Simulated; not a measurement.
System: As.

Input file:

```
crystal:
  lattice:
    - [2.7036817444, 0.0, 0.0]
    - [0.0, 2.7036817444, 0.0]
    - [0.0, 0.0, 2.7036817444]
  atoms:
    - { symbol: As, position: [0.5, 0.5, 0.5] }
hamiltonian:
  xc: revpbe
  pseudopotentials: { kind: paw }
  dispersion: d4
kpoints:
  mp_grid: { grid: [10, 10, 10] }
scf:
  occupations: { method: fermi_dirac, width: 0.05 }
output:
  forces: true
  stress: true
  eigenvalues: true
  write_density: true
  write_potential: true
  elf: true
  volumetric_format: npy
relax:
  f_tol: 0.01
  max_steps: 40
  cell: { stress_tol: 0.05 }
```

Run with:

```sh
dft run input.yaml --threads 2 --pin off --max-ram 5632MiB --backend cpu --events-out ev --progress --plain --runs-dir out
```

Below, planes, directions and counts refer to the conventional cell (a = 2.67 Å, b = 2.67 Å, c = 2.67 Å, α = 90.00°, β = 90.00°, γ = 90.00°).

The fields are those of the run's last geometry, not of the input's.

Space group Pm-3m; a cell that goes back to a database of computed crystals (as listed there, or changed since), not necessarily the ambient phase.

All numbers below come from Kohn-Sham DFT of a periodic cell, revPBE with D4, built-in PAW.

**What can the converged valence pseudo-density and electron localisation function tell about the bonding?**

As–As (2.67 Å): the density is about 0.38 e/Å³ at the midpoint; the ELF peaks at about 0.65 between the atoms.

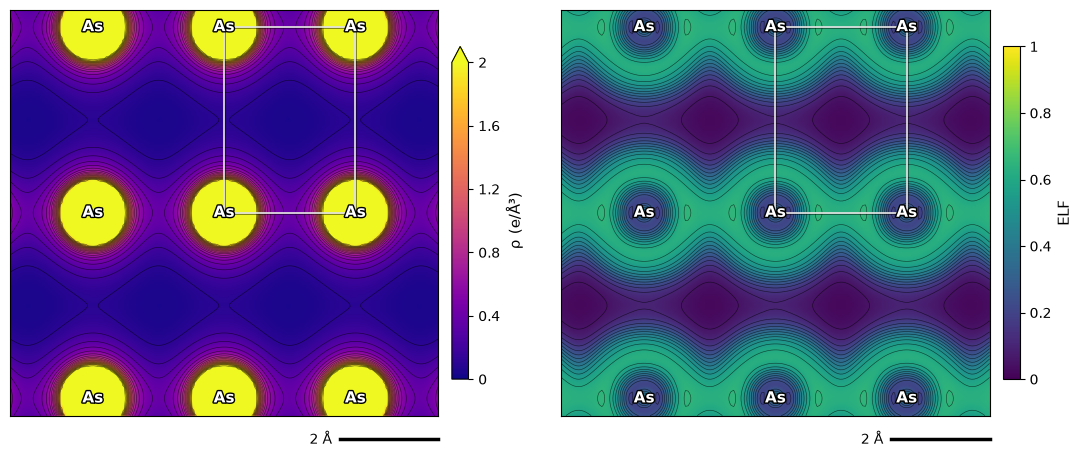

Computed valence pseudo-density and electron localisation function on the (011) plane of the conventional cell, in this order. 

In a PAW calculation such maps are meaningful between the atoms, not at the nuclei.

Time and hardware: the revPBE+D4 cell relaxation behind this took 2.5 s of wall time on 2 threads of Arm Neoverse V2, with a peak memory of 0.28 GiB. The host was shared, and the program was a development build.
